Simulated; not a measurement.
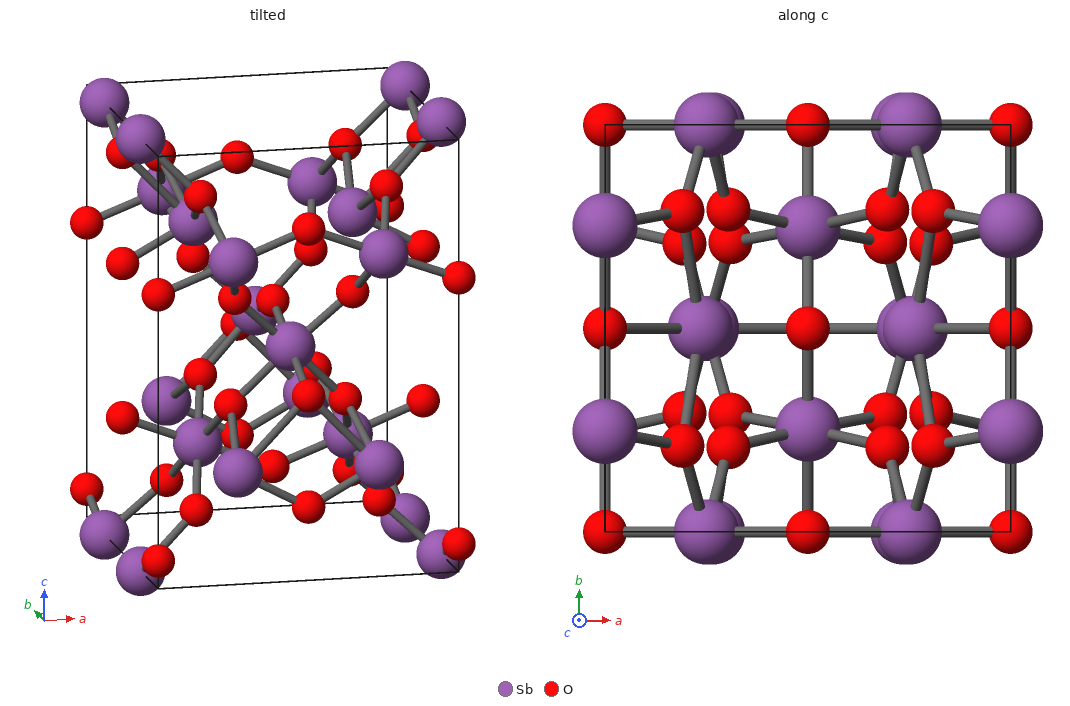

Crystal structure, ball-and-stick style, seen slightly off an axis and along the c axis. Atoms at the boundary of the conventional unit cell (the box) are drawn once for each face, edge or corner they touch.

Sb6O13, space group Imm2 (No. 44), a = 7.235 Å, b = 7.260 Å, c = 10.421 Å, α = 90.00°, β = 90.00°, γ = 90.00°. The structure was taken from a structure listed in the Materials Project. Earlier steps of the study may have refined or changed the cell and positions. An electronic-structure calculation with the program was run on it.

This one geometry was computed with an electronic-structure code (DFT, plane waves, PAW) at five levels of theory: PBE0, HSE06, PBE with spin-orbit coupling, r2SCAN and PBE. It was relaxed beforehand with r2SCAN.

Which level gives the highest pressure at this volume, and what does that say about its equilibrium volume?

Answer. Highest: PBE with spin-orbit coupling (6.4 GPa) and PBE (6.4 GPa), which points to the largest equilibrium volume. Lowest, with the smallest volume: PBE0 (-1.6 GPa) and HSE06 (-1.5 GPa). Levels within 0.5 GPa of each other can't be told apart.

How does the band gap change with the level of theory?

Answer. PBE: a gap of 1.96 eV, indirect; PBE with spin-orbit coupling: a gap of 1.97 eV, indirect; r2SCAN: a gap of 2.54 eV, indirect; HSE06: a gap of 3.23 eV, indirect; PBE0: a gap of 3.96 eV, indirect.

Collect the results in a table.

Answer.
| level | cutoff (eV) | k-mesh of the run's cell | gap (eV) | pressure (GPa) |
| --- | --- | --- | --- | --- |
| PBE0 | 420 | 4×4×4 | 3.96 | -1.6 |
| HSE06 | 420 | 4×4×4 | 3.23 | -1.5 |
| PBE with spin-orbit coupling | 420 | 6×6×6 | 1.97 | 6.4 |
| r2SCAN | 500 | 6×6×6 | 2.54 | 0.0 |
| PBE | 420 | 6×6×6 | 1.96 | 6.4 |

Gaps are taken on the k-mesh, the band path or extra points of each run.

Run times: 5 timed runs behind this (inputs of 19 atoms) took 24 s to 4.6 min of wall time each (median 28 s), on one NVIDIA H100 GPU, with 2 threads of AMD EPYC 7R13 (Zen 3). For example: r2SCAN single point, 24 s; PBE band structure, 26 s; PBE0 single point, 4.5 min; HSE06 single point, 4.6 min. Each time covers all that its run computed. The hosts were shared, and the program was a development build.
